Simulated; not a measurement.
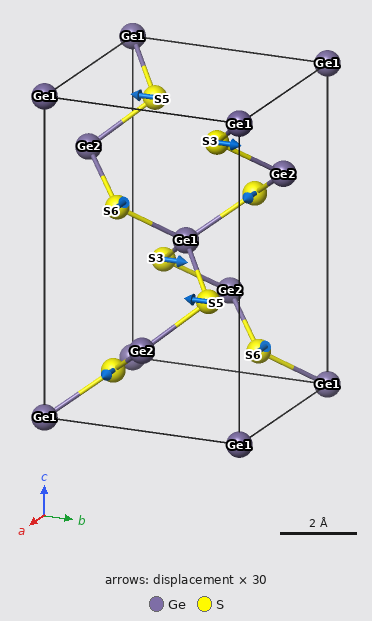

This is a relaxation of a crystal of GeS2 (set up in I-42d). The starting structure is drawn; blue arrows show the displacements (the part carried along by the change of the cell is left out), magnified 30 times.

The picture is a ball-and-stick view of the conventional cell (2 times the calculation's cell), seen slightly off an axis. Lengths and directions refer to the drawn axes.

All numbers below come from an electronic-structure code, DFT PBE, scalar-relativistic, plane waves, PAW. (plane-wave cutoff 420 eV; k-point mesh 6 × 6 × 6; occupations gaussian; smearing width 0.02 eV; no spin polarisation; cell and atoms relaxed; force threshold 0.01 eV/Å; at most 80 steps)

Question: Which element moves most?

Answer: Sulfur: up to 0.024 Å, against 0.000 Å for germanium.

Question: What did the optimiser do to the structure, and how much energy did it gain?

Answer: Over 3 accepted moves (4 points after the start) the energy falls by 8.1 meV per atom. Largest force component: 0.32 eV/Å at the start, 0.0021 eV/Å at the end. The pressure goes from 2.60 to 0.00 GPa. The SCF was repeated once at an unchanged geometry on a basis and grid sized afresh for the cell, which shifted the energy by 0.1 meV per atom at most. The largest moves relative to the cell, 0.024 Å, are those of S atoms. Ge stays in place. The volume changes by +5.6 %, with a = b 5.683 → 5.793 Å (+1.9 %), c 8.972 → 9.116 Å (+1.6 %). Among the contacts that change: Ge–S 2.226 → 2.253 Å. The space group stays I-42d (No. 122). Cost: 31 s on 1 thread of Intel(R) Xeon(R) 6975P-C (Granite Rapids), on a shared host, peak memory 0.51 GiB.
